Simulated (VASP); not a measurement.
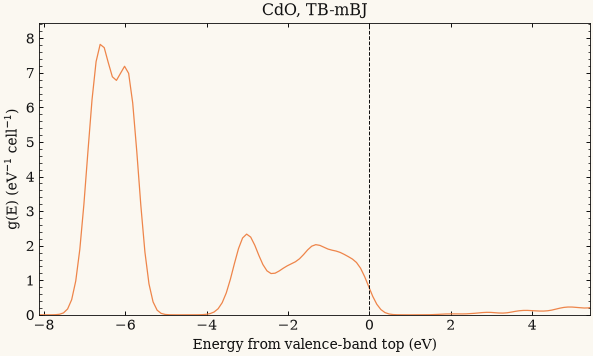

Density of states. Energies are counted from the top of the valence band. The DOS curve is built from the levels of the k mesh with Gaussians 0.55 eV wide, which also blur the band edges; ripples of that width can come from the mesh.

System: rocksalt CdO, space group Fm-3m (No. 225), 2 atoms in the primitive cell.

Space group Fm-3m (No. 225). a = 4.705 Å, b = 4.705 Å, c = 4.705 Å, α = 90.00°, β = 90.00°, γ = 90.00°
```tsv
atom	site	symmetry	x	y	z
Cd	4a	m-3m	0.0000	0.0000	0.0000
O	4b	m-3m	0.5000	0.0000	0.0000
```

Level of theory: TB-mBJ, VASP PAW PBE potentials, release 64 (Cd, O), no spin polarisation, no spin-orbit coupling, 12×12×12 k mesh, 520 eV cutoff, Gaussian smearing of 0.03 eV; code VASP 6.6.1.

Is there a gap at the Fermi level, and how wide?

Answer. There is a gap; over the k points computed it is 1.42 eV (indirect; the smallest direct gap on the k mesh is 2.67 eV).

The PAW data sets were made with another functional. This is a model potential built to give gaps, with no total energy. The cell was derived from a database entry in an earlier step, so it needn't be the measured one.

Run time: the TB-mBJ band structure behind this (2 atoms in its input) took 2 min of wall time on one MPI rank of Intel Xeon Platinum 8488C (Sapphire Rapids). Launch command: `mpirun -np 1 vasp_std > vasp.out`. The host was shared, so the time is rough.
